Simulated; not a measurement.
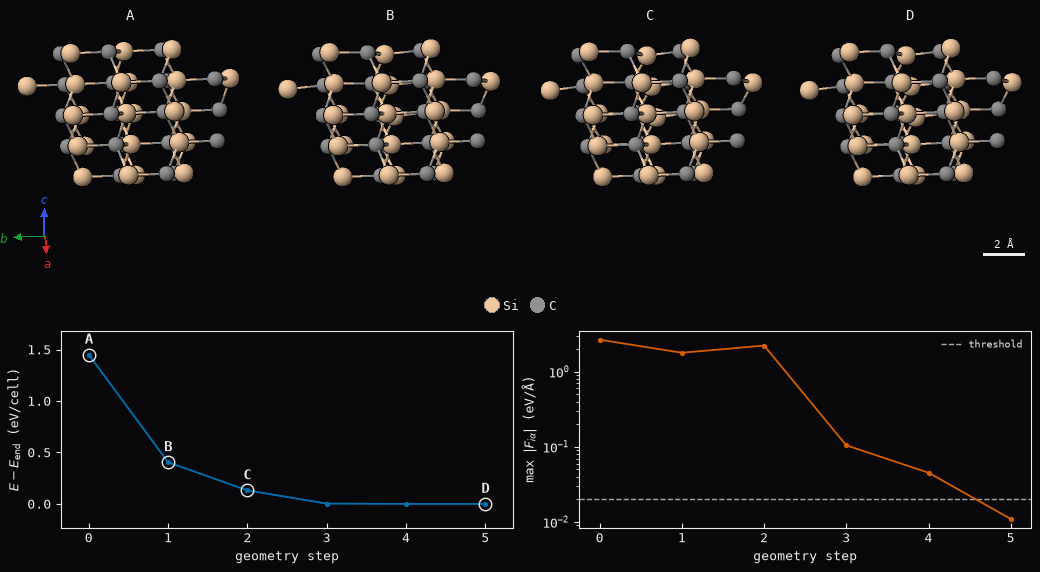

Frames of a relaxation of a slab of composition SiC (cut from the P6_3mc phase), marked on the history of the run. The picture is a ball-and-stick view of the atoms within 5.8 Å of the atom that moves most (axes of the 2 × 2 repeat of the cell, outlined in the plane, without the vacuum (origin shifted)), seen from a free direction.

Case: (1 0 0) slab, atoms relaxed. The slab is the (1 0 0) face of SiC.

Method: DFT r2SCAN, scalar-relativistic, plane waves, PAW. Settings: plane-wave cutoff 500 eV; k-point mesh 9 × 5 × 1; occupations gaussian; smearing width 0.05 eV; no spin polarisation; dipole correction; atoms relaxed in a fixed cell; force threshold 0.02 eV/Å; at most 60 steps.

What happens along the run?

Answer. The largest moves relative to the layer's centre, 0.27 Å, are those of Si atoms. Largest moves by element: Si 0.27 Å, C 0.11 Å. The cell stays as it was. Near-neighbour distances that change, for instance: C–Si 1.897 → 1.726 Å, C–Si 1.883 → 1.965 Å, C–Si 1.883 → 1.817 Å, C–Si 1.883 → 1.938 Å. Among the angles between lasting bonds that change: Si–C–Si 109.5° → 98.7°, C–Si–C 109.5° → 117.6°, Si–C–Si 109.5° → 115.6°. After 5 geometry steps the energy has fallen by 1.451 eV per cell of the calculation. The largest force component goes from 2.7 to 0.011 eV/Å. From step 0 to 1: Si atoms move most (0.18 Å), energy −1.046 eV per cell of the calculation. From step 1 to 2: Si atoms move most (0.14 Å), energy −0.273 eV per cell of the calculation. From step 2 to 5: Si atoms move most (0.04 Å), energy −0.132 eV per cell of the calculation.

Timing: the r2SCAN relaxation behind this (20 atoms in its input) took 4 min (wall time) on 2 threads of Intel Xeon Platinum 8488C (Sapphire Rapids), with a peak memory of 1.6 GiB. Command: `dft run input.yaml --threads 2 --pin off --max-ram 5120MiB --backend cpu --events-out ev --progress --plain --runs-dir out`. The host was shared, and the program was a development build.
